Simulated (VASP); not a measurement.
**Geometry relaxation of BaZrO3 (part 2 of 2)**

Continued. System: BaZrO3 (Pm-3m, 5 atoms in the cell). Method: Kohn-Sham DFT of a periodic cell, r2SCAN with rVV10, VASP PAW PBE potentials, recommended, no spin polarisation (VASP 6.6.1); cutoff 600 eV, 6×6×6 k-mesh, Gaussian smearing of 0.05 eV. The structure derives from an entry of the Crystallography Open Database.

Geometry of the input (Å; fractional positions):
```
4.1913  0.0000  0.0000
0.0000  4.1913  0.0000
0.0000  0.0000  4.1913
Ba 0.0000  0.0000  0.0000
Zr 0.5000  0.5000  0.5000
O  0.5000  0.5000  0.0000
O  0.5000  0.0000  0.5000
O  0.0000  0.5000  0.5000
```

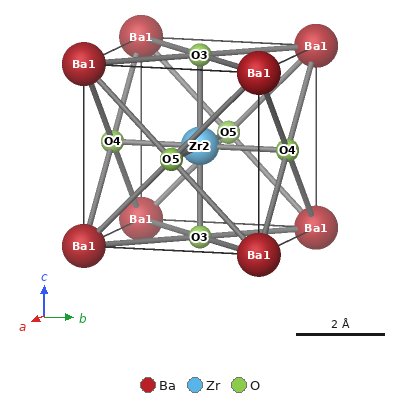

*The geometry at step 1 of the log (ball-and-stick view of the cell of the calculation, seen slightly off an axis; atoms are numbered from 1 in the order of the input).*

Parts of OUTCAR, continued:
```
 NGX is ok and might be reduce to    36
   NGX = 17   NGY = 17   NGZ = 17

--------------------------------------- Ionic step        1  -------------------------------------------

 number of electron      40.0000010 magnetization

 Free energy of the ion-electron system (eV)
  ---------------------------------------------------
  ext. energy  EPLUGINS =         0.00000000
  ---------------------------------------------------
  free energy    TOTEN  =       -84.20112701 eV

  energy without entropy =      -84.20112701  energy(sigma->0) =      -84.20112701

------------------------ aborting loop because EDIFF is reached ----------------------------------------

  FORCE on cell =-STRESS in cart. coord.  units (eV):
  Direction    XX          YY          ZZ          XY          YZ          ZX
  --------------------------------------------------------------------------------------
  -------------------------------------------------------------------------------------
  Total        0.6571549      0.6571549      0.6571549      0.0000000     -0.0000000      0.0000000
  in kB       14.2994600     14.2994600     14.2994600      0.0000000     -0.0000000      0.0000000
  external PRESSURE =      14.2994600 kB  Pullay stress =       0.0000000 kB

 VOLUME and BASIS-vectors are now :
 -----------------------------------------------------------------------------
  energy-cutoff  :      600.00
  volume of cell :       73.63
      direct lattice vectors                 reciprocal lattice vectors
     4.191340000  0.000000000  0.000000000     0.238587182  0.000000000  0.000000000
     0.000000000  4.191340000  0.000000000     0.000000000  0.238587182  0.000000000
     0.000000000  0.000000000  4.191340000     0.000000000  0.000000000  0.238587182

 POSITION                                       TOTAL-FORCE (eV/Angst)
 -----------------------------------------------------------------------------------
      0.00000      0.00000      0.00000         0.000000      0.000000      0.000000
      2.09567      2.09567      2.09567         0.000000      0.000000      0.000000
      2.09567      2.09567      0.00000         0.000000      0.000000      0.000000
      2.09567      0.00000      2.09567         0.000000      0.000000      0.000000
      0.00000      2.09567      2.09567         0.000000      0.000000      0.000000
 -----------------------------------------------------------------------------------
    total drift:                                0.000000      0.000000      0.000000

  FREE ENERGIE OF THE ION-ELECTRON SYSTEM (eV)
  ---------------------------------------------------
  free  energy   TOTEN  =       -84.2011270098 eV

  energy  without entropy=      -84.2011270098  energy(sigma->0) =      -84.20112701

--------------------------------------- Ionic step        2  -------------------------------------------

 number of electron      40.0000019 magnetization

------------------------ aborting loop because EDIFF is reached ----------------------------------------

  FORCE on cell =-STRESS in cart. coord.  units (eV):
  Direction    XX          YY          ZZ          XY          YZ          ZX
  --------------------------------------------------------------------------------------
  -------------------------------------------------------------------------------------
  Total       -0.8247518     -0.8247518     -0.8247518      0.0000000      0.0000000     -0.0000000
  in kB      -17.6092252    -17.6092252    -17.6092252      0.0000000      0.0000000     -0.0000000
  external PRESSURE =     -17.6092252 kB  Pullay stress =       0.0000000 kB

 VOLUME and BASIS-vectors are now :
 -----------------------------------------------------------------------------
  energy-cutoff  :      600.00
  volume of cell :       75.04
      direct lattice vectors                 reciprocal lattice vectors
     4.217915523  0.000000000  0.000000000     0.237083933 -0.000000000  0.000000000
     0.000000000  4.217915523  0.000000000    -0.000000000  0.237083933  0.000000000
    -0.000000000 -0.000000000  4.217915523    -0.000000000 -0.000000000  0.237083933

 POSITION                                       TOTAL-FORCE (eV/Angst)
 -----------------------------------------------------------------------------------
      0.00000      0.00000      0.00000        -0.000000      0.000000      0.000000
      2.10896      2.10896      2.10896         0.000000     -0.000000      0.000000
      2.10896      2.10896      0.00000        -0.000000      0.000000      0.000000
      2.10896     -0.00000      2.10896        -0.000000     -0.000000      0.000000
      0.00000      2.10896      2.10896         0.000000     -0.000000      0.000000
 -----------------------------------------------------------------------------------
    total drift:                                0.000000      0.000000      0.000000

  FREE ENERGIE OF THE ION-ELECTRON SYSTEM (eV)
  ---------------------------------------------------
  free  energy   TOTEN  =       -84.1992760308 eV

  energy  without entropy=      -84.1992760308  energy(sigma->0) =      -84.19927603

--------------------------------------- Ionic step        3  -------------------------------------------

 number of electron      40.0000014 magnetization

 Free energy of the ion-electron system (eV)
  ---------------------------------------------------
  ext. energy  EPLUGINS =         0.00000000
  ---------------------------------------------------
  free energy    TOTEN  =       -84.20372286 eV

  energy without entropy =      -84.20372286  energy(sigma->0) =      -84.20372286

 E-fermi :   3.7410     XC(G=0): -11.3998     alpha+bet :-13.7746

 val. band max:        3.4098660207   @ k =   0.5000   0.5000   0.5000
 cond. band min:       7.0794640997   @ k =   0.0000   0.0000   0.0000
 fundamental gap:      3.6695980790
 Fermi energy:         3.7410448717

 k-point     1 :       0.0000    0.0000    0.0000
  band No.  band energies     occupation
      1     -45.1284      2.00000
      2     -22.5800      2.00000
      3     -22.5649      2.00000
      4     -22.5649      2.00000
      5     -22.5649      2.00000
      6     -13.9189      2.00000
      7     -13.6647      2.00000
      8     -13.6647      2.00000
      9      -7.2996      2.00000
     10      -7.2996      2.00000
     11      -7.2996      2.00000
     12       1.9136      2.00000
     13       1.9136      2.00000
     14       1.9136      2.00000
     15       2.4035      2.00000
     16       2.4035      2.00000
     17       2.4035      2.00000
     18       3.1571      2.00000
     19       3.1571      2.00000
     20       3.1571      2.00000
     21       7.0795      0.00000
     22       7.0795      0.00000
     23       7.0795      0.00000
     24       8.5164      0.00000

 k-point     2 :       0.1667    0.0000    0.0000
  band No.  band energies     occupation
      1     -45.1275      2.00000
      2     -22.7241      2.00000
      3     -22.5632      2.00000
      4     -22.5632      2.00000
      5     -22.4764      2.00000
      6     -13.9232      2.00000
      7     -13.6592      2.00000
      8     -13.4690      2.00000
      9      -7.2819      2.00000
     10      -7.2819      2.00000
     11      -7.2553      2.00000
     12       1.4590      2.00000
     13       1.8281      2.00000
     14       1.8281      2.00000
     15       2.1727      2.00000
     16       2.1727      2.00000
     17       2.2140      2.00000
     18       2.5270      2.00000
     19       3.0694      2.00000
     20       3.0694      2.00000
     21       7.1749      0.00000
     22       7.6737      0.00000
     23       7.6737      0.00000
     24       8.9487      0.00000

 k-point     3 :       0.3333    0.0000    0.0000
  band No.  band energies     occupation
      1     -45.1257      2.00000
      2     -22.8861      2.00000
      3     -22.5598      2.00000
      4     -22.5598      2.00000
      5     -22.4193      2.00000
      6     -14.0207      2.00000
      7     -13.6483      2.00000
      8     -12.9602      2.00000
      9      -7.2459      2.00000
     10      -7.2459      2.00000
     11      -7.1672      2.00000
     12       0.2937      2.00000
     13       1.6128      2.00000
     14       1.6128      2.00000
     15       1.8187      2.00000
     16       1.8187      2.00000
     17       1.8532      2.00000
     18       1.8807      2.00000
     19       2.9548      2.00000
     20       2.9548      2.00000
     21       7.3910      0.00000
     22       8.8850      0.00000
     23       8.8850      0.00000
     24       9.8348      0.00000

 k-point     4 :       0.5000    0.0000    0.0000
  band No.  band energies     occupation
      1     -45.1248      2.00000
      2     -22.9567      2.00000
      3     -22.5581      2.00000
      4     -22.5581      2.00000
      5     -22.3982      2.00000
      6     -14.0758      2.00000
      7     -13.6428      2.00000
      8     -12.6815      2.00000
      9      -7.2277      2.00000
     10      -7.2277      2.00000
     11      -7.1232      2.00000
     12      -0.3125      2.00000
     13       1.4829      2.00000
     14       1.4829      2.00000
     15       1.6307      2.00000
     16       1.6878      2.00000
     17       1.6878      2.00000
     18       1.7317      2.00000
     19       2.9148      2.00000
     20       2.9148      2.00000
     21       7.5161      0.00000
     22       9.5796      0.00000
     23       9.5796      0.00000
     24      10.3126      0.00000

 k-point     5 :       0.1667    0.1667    0.0000
  band No.  band energies     occupation
      1     -45.1266      2.00000
      2     -22.7438      2.00000
      3     -22.6355      2.00000
      4     -22.5615      2.00000
      5     -22.4409      2.00000
      6     -13.8730      2.00000
      7     -13.5143      2.00000
      8     -13.4549      2.00000
      9      -7.3275      2.00000
     10      -7.2615      2.00000
     11      -7.1912      2.00000
     12       1.2470      2.00000
     13       1.5011      2.00000
     14       1.6621      2.00000
     15       1.7409      2.00000
     16       1.9651      2.00000
     17       2.3385      2.00000
     18       2.4220      2.00000
     19       2.7954      2.00000
     20       2.9619      2.00000
     21       7.7244      0.00000
     22       7.7810      0.00000
     23       8.0012      0.00000
     24       9.4242      0.00000

 [... the levels of 14 k-points are left out ...]

 k-point    20 :       0.5000    0.5000    0.5000
  band No.  band energies     occupation
      1     -45.1176      2.00000
      2     -22.8266      2.00000
      3     -22.8266      2.00000
      4     -22.8266      2.00000
      5     -22.4479      2.00000
      6     -12.7038      2.00000
      7     -12.7038      2.00000
      8     -12.7038      2.00000
      9      -7.7763      2.00000
     10      -7.7763      2.00000
     11      -7.7763      2.00000
     12      -0.4057      2.00000
     13      -0.4057      2.00000
     14      -0.1151      2.00000
     15       0.8546      2.00000
     16       0.8546      2.00000
     17       0.8546      2.00000
     18       3.4099      2.00000
     19       3.4099      2.00000
     20       3.4099      2.00000
     21       9.9735      0.00000
     22       9.9735      0.00000
     23       9.9735      0.00000
     24      10.8872      0.00000

------------------------ aborting loop because EDIFF is reached ----------------------------------------

  FORCE on cell =-STRESS in cart. coord.  units (eV):
  Direction    XX          YY          ZZ          XY          YZ          ZX
  --------------------------------------------------------------------------------------
  -------------------------------------------------------------------------------------
  Total       -0.0209476     -0.0209476     -0.0209476     -0.0000000     -0.0000000      0.0000000
  in kB       -0.4521049     -0.4521049     -0.4521049     -0.0000000     -0.0000000      0.0000000
  external PRESSURE =      -0.4521049 kB  Pullay stress =       0.0000000 kB

 VOLUME and BASIS-vectors are now :
 -----------------------------------------------------------------------------
  energy-cutoff  :      600.00
  volume of cell :       74.23
      direct lattice vectors                 reciprocal lattice vectors
     4.202768667  0.000000000  0.000000000     0.237938388 -0.000000000  0.000000000
     0.000000000  4.202768667  0.000000000    -0.000000000  0.237938388  0.000000000
    -0.000000000 -0.000000000  4.202768667    -0.000000000 -0.000000000  0.237938388

 POSITION                                       TOTAL-FORCE (eV/Angst)
 -----------------------------------------------------------------------------------
      0.00000      0.00000      0.00000        -0.000000      0.000000      0.000000
      2.10138      2.10138      2.10138         0.000000     -0.000000      0.000000
      2.10138      2.10138      0.00000        -0.000000      0.000000      0.000000
      2.10138     -0.00000      2.10138        -0.000000     -0.000000      0.000000
      0.00000      2.10138      2.10138         0.000000     -0.000000      0.000000
 -----------------------------------------------------------------------------------
    total drift:                                0.000000      0.000000      0.000000

  FREE ENERGIE OF THE ION-ELECTRON SYSTEM (eV)
  ---------------------------------------------------
  free  energy   TOTEN  =       -84.2037228561 eV

  energy  without entropy=      -84.2037228561  energy(sigma->0) =      -84.20372286

 reached required accuracy - stopping structural energy minimisation
```

CONTCAR:
```
BaZrO3
   1.00000000000000
     4.2027686668396695    0.0000000000000000    0.0000000000000000
     0.0000000000000000    4.2027686668396695    0.0000000000000000
    -0.0000000000000000   -0.0000000000000000    4.2027686668396695
  Ba              Zr              O
     1     1     3
Direct
     0.0000000000000000    0.0000000000000000    0.0000000000000000
     0.5000000000000000    0.5000000000000000    0.5000000000000000
     0.5000000000000000    0.5000000000000000    0.0000000000000000
     0.5000000000000000    0.0000000000000000    0.5000000000000000
     0.0000000000000000    0.5000000000000000    0.5000000000000000

  0.00000000E+00  0.00000000E+00  0.00000000E+00
  0.00000000E+00  0.00000000E+00  0.00000000E+00
  0.00000000E+00  0.00000000E+00  0.00000000E+00
  0.00000000E+00  0.00000000E+00  0.00000000E+00
  0.00000000E+00  0.00000000E+00  0.00000000E+00
```

Trajectory as extended XYZ (Å, eV, eV/Å), 3 frames, from step=0 to step=2:
```
5
Lattice="4.1913 0.0000 0.0000 0.0000 4.1913 0.0000 0.0000 0.0000 4.1913" Properties=species:S:1:pos:R:3:forces:R:3 step=0 energy=-84.20113
Ba    0.0000    0.0000    0.0000    0.0000   0.0000   0.0000
Zr    2.0957    2.0957    2.0957    0.0000   0.0000   0.0000
O     2.0957    2.0957    0.0000    0.0000   0.0000   0.0000
O     2.0957    0.0000    2.0957    0.0000   0.0000   0.0000
O     0.0000    2.0957    2.0957    0.0000   0.0000   0.0000
5
Lattice="4.2179 0.0000 0.0000 0.0000 4.2179 0.0000 -0.0000 -0.0000 4.2179" Properties=species:S:1:pos:R:3:forces:R:3 step=1 energy=-84.19928
Ba    0.0000    0.0000    0.0000    0.0000   0.0000   0.0000
Zr    2.1090    2.1090    2.1090    0.0000   0.0000   0.0000
O     2.1090    2.1090    0.0000    0.0000   0.0000   0.0000
O     2.1090    0.0000    2.1090    0.0000   0.0000   0.0000
O     0.0000    2.1090    2.1090    0.0000   0.0000   0.0000
5
Lattice="4.2028 0.0000 0.0000 0.0000 4.2028 0.0000 -0.0000 -0.0000 4.2028" Properties=species:S:1:pos:R:3:forces:R:3 step=2 energy=-84.20372
Ba    0.0000    0.0000    0.0000    0.0000   0.0000   0.0000
Zr    2.1014    2.1014    2.1014    0.0000   0.0000   0.0000
O     2.1014    2.1014    0.0000    0.0000   0.0000   0.0000
O     2.1014    0.0000    2.1014    0.0000   0.0000   0.0000
O     0.0000    2.1014    2.1014    0.0000   0.0000   0.0000
```

The VASP run behind this (5 atoms in its input) took one MPI rank of Intel Xeon Platinum 8375C (Ice Lake). Command: `mpirun -np 1 vasp_std > vasp.out`.
